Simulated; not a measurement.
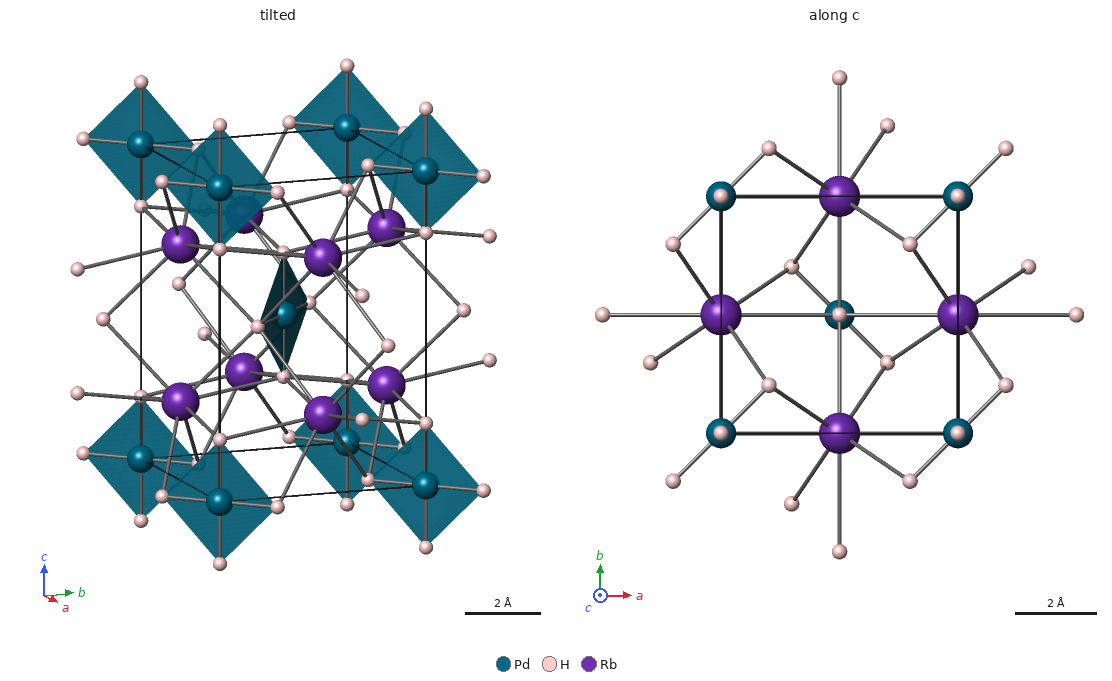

View slightly off an axis and along the c axis, drawn as a polyhedral model. Atoms at the boundary of the conventional unit cell (the box) are drawn once for each face, edge or corner they touch. Some neighbours outside the box are added. Cell: a = 5.92 Å, b = 5.92 Å, c = 8.63 Å, α = 90.00°, β = 90.00°, γ = 90.00°.

Provenance: a structure as deposited in the Crystallography Open Database, scaled to 104.7 % of the listed volume; not relaxed. It went into a calculation with the program.

> State composition, symmetry and coordination.

Formula: Rb2H4Pd. It is primitive tetragonal, space group P4_2/mnm (No. 136). One cell contains 4 Rb, 8 H, 2 Pd, 14 atoms in all. The polyhedra are PdH4 squares; they share no atoms with one another. Each Pd has four H in a square planar arrangement at about 1.7 Å. H bonds to four Rb and one Pd in a distorted square pyramidal arrangement (about 3.0 Å to Rb, 1.7 Å to Pd). Around each Rb lie eight H at about 3.0 Å. The bonds build a three-dimensional framework.

Level of theory and settings: DFT, PAW plane waves, r2SCAN, 500 eV cutoff, k-grid 5×5×3, cold smearing of 0.03 eV, no spin polarisation.

> What does the calculation say: metal or gapped?

An insulator at this level, with a gap of 3.13 eV on the k-mesh.

> List the Bader charges.

Rb +0.82 e; H -0.39 e; Pd -0.07 e.

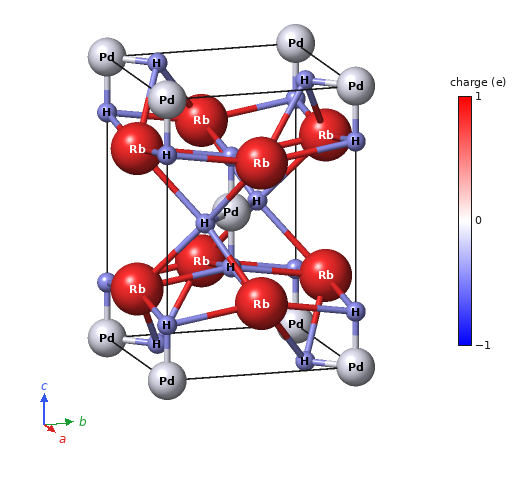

The atoms coloured by those charges. The run's cell of 14 atoms is drawn.

> Can this geometry be taken as optimised?

No. The largest force is 0.60 eV/Å, on H. The pressure is -1.6 GPa, so the cell would contract. The stress isn't hydrostatic: its largest component is 2.3 GPa in size.

The run behind this (14 atoms in its input) needed 1.8 min (wall time) on one thread (processor not recorded). The program was a development build.
